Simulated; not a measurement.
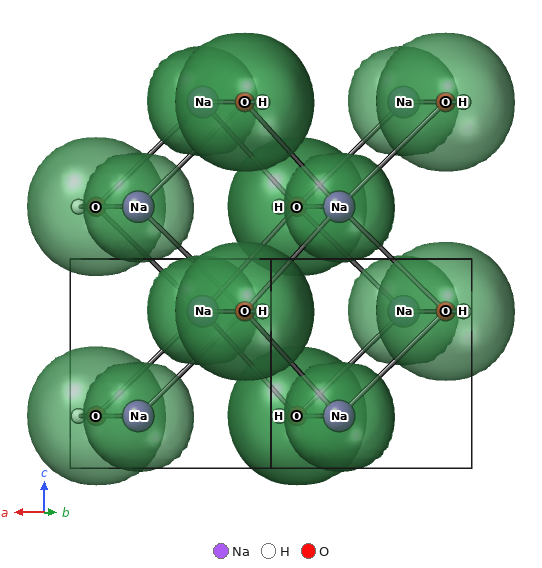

Figure 1: NaHO. Isosurface of the valence electron density at 0.2 e/Å³ (green), seen along [110]. Sticks mark near contacts.

Space group Cmcm; a structure from a database of computed crystals, not necessarily the ambient phase; computed pressure about 3 GPa in this cell.

Level of theory: DFT PBE, plane waves, PAW.

Core electrons are frozen (PAW), and the valence fields are smoothed inside the atomic spheres.

> How is the density connected at this value?

At this value the density breaks into separate islands; it holds about 90 % of the electrons treated as valence. It bridges the shortest O–H (0.96 Å) contacts, where the density stays above the isovalue. It is pinched off along the shortest Na–O (2.28 Å) and Na–O (2.40 Å) contacts. On the grid the lowest density along these lines, outside the cores, is 2.3 e/Å³ (O–H, 0.96 Å), 0.15 e/Å³ (Na–O, 2.28 Å) and 0.14 e/Å³ (Na–O, 2.40 Å).

Cost: the run behind this (6 atoms in its input) took 49 s (wall time) on one thread (processor not recorded). The program was a development build.
